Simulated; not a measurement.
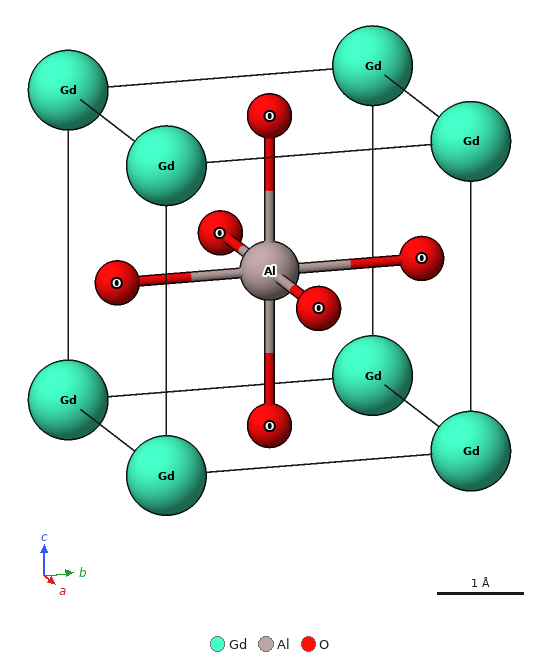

Lattice vibrations of solid GdAlO₃, space group Pm-3m (No. 221), at the zone centre. The picture is a ball-and-stick view of the cell of the calculation, seen slightly off an axis. Only the shorter bonds are drawn.

Method: DFT PBE, scalar-relativistic, plane waves, PAW. (plane-wave cutoff 420 eV; k-point mesh 8 × 8 × 8; occupations gaussian; smearing width 0.02 eV; collinear spin)

Frequencies are those without the non-analytic (LO–TO) term.

**Which optical modes does it have, at what frequencies, and is it stable there?**

The calculation's cell holds 5 atoms, so there are 12 optical modes, in 4 levels. The optical modes span 3T₁u + T₂u. One level is unstable (imaginary frequency).

| level | symmetry | frequency (cm⁻¹) | activity |
| --- | --- | --- | --- |
| 1 | T₁u | 40i | infrared-active |
| 2 | T₂u | 228 | silent |
| 3 | T₁u | 413 | infrared-active |
| 4 | T₁u | 723 | infrared-active |

The modes drawn as arrows (one member of each degenerate set):

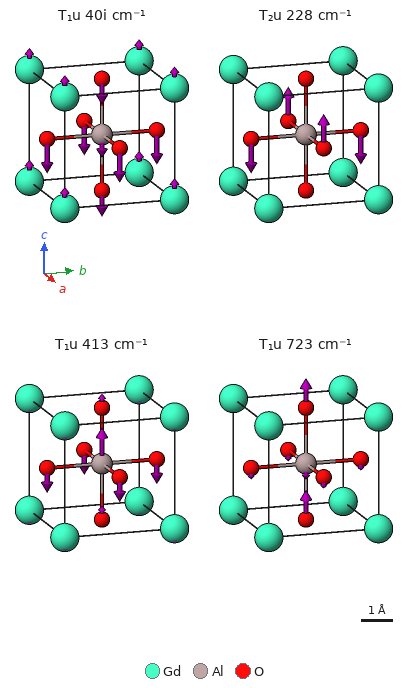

Cost: the PBE phonon run behind this took 6.4 min of wall time on one thread of AMD EPYC 9R45 (Zen 5), with a peak memory of 1.7 GiB. Launch command: `dft run input.yaml --threads 1 --pin off --max-ram 2560MiB --backend cpu --events-out ev --progress --plain --runs-dir out`. The host was shared, so the time is rough. The program was a development build.
